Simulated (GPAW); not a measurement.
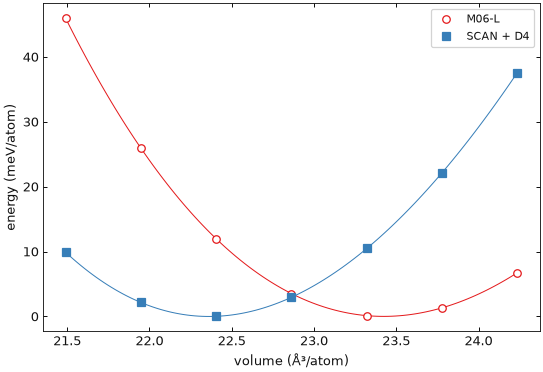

**Figure.** Energy against volume, with one curve for each functional, for LuAs (space group Fm-3m).

The fitted equilibrium volumes, smallest first, are SCAN + D4 22.362, M06-L 23.424 Å³/atom. The fitted bulk moduli, smallest first, are M06-L 80.8, SCAN + D4 87.5 GPa.

Method: PAW DFT in plane waves, on a grid or in atomic orbitals, no spin polarisation; energies at scaled volumes of the given cell, shape and fractions fixed, counted from the fit's minimum, third-order Birch-Murnaghan fit (GPAW 26.7.0). All runs: no spin polarisation.

- k mesh: 7×7×7
- occupations: Fermi–Dirac
- smearing width: 0.05 eV
- potentials: GPAW PAW data sets (gpaw data 1.2.1)
- wave cutoff: 800 eV

Note: compensation charges of f shells cut short; the fit and the printed pressures may not fully agree, or the minimum may lie near the end of the range.

Wall times with 2 atoms in the input: SCAN+D4 equation of state, 11 min; M06-L equation of state, 22 min. They ran on one thread of Arm Neoverse V2. This isn't a like-for-like benchmark. The hosts were shared, so the times are rough.
